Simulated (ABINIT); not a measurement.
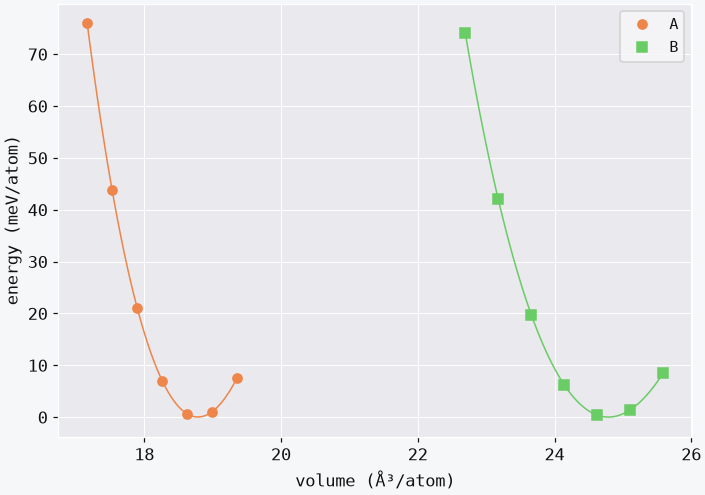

The figure compares two calculations of the energy against volume, each curve from its own zero. The first is for Te₂Pt, space group P-3m1 (No. 164).

The cell holds 3 atoms.

How it was computed, with ABINIT 10.8.3: plane-wave DFT, no spin polarisation; energies at scaled volumes of the given cell, shape and fractions fixed, counted from the fit's minimum, third-order Birch-Murnaghan fit. Level: LDA.

```
         setting                      value
          k mesh                      8×8×5
     occupations                Fermi–Dirac
  smearing width                    0.05 eV
      potentials           JTH PAW LDA v2.0
     wave cutoff                   408.2 eV
program settings  ecut fine grid 816.342 eV
```

In the second, Te is replaced by S on all its sites, which gives PtS₂ in the same structure. The second calculation uses k mesh 9×9×5.

### Which of A and B is the second calculation, and what did the change do?

A. The equilibrium volume falls from 24.79 to 18.78 Å³/atom (−24 %) and the bulk modulus rises from 112 to 146 GPa (+30 %).

For Te₂Pt, limits of the calculation: cutoff too low for stress; pressures at fixed basis lie under the slope of the energies; spin-orbit coupling left out, heavy elements; the atomic fractions, and in a volume scan the shape, are frozen while scaling, which makes layered, chain and framework solids too stiff.

For PtS₂, limits of the calculation: cutoff too low for stress; pressures at fixed basis lie under the slope of the energies; spin-orbit coupling left out, heavy elements; the cutoff is too low for a sound stress, which is left out; the atomic fractions, and in a volume scan the shape, are frozen while scaling, which makes layered, chain and framework solids too stiff.

V0 and the bulk modulus come from third-order Birch–Murnaghan fits.

Time and hardware: of two timed runs behind this (LDA equation of state; inputs of 3 atoms), the shorter took 3.7 min of wall time and the longer 4.1 min, on one thread of Arm Neoverse V1 or Intel Xeon at 2.7 GHz. Launch command: `abinit run.abi > log 2>&1`. The hosts were shared with other jobs, which can slow a run.
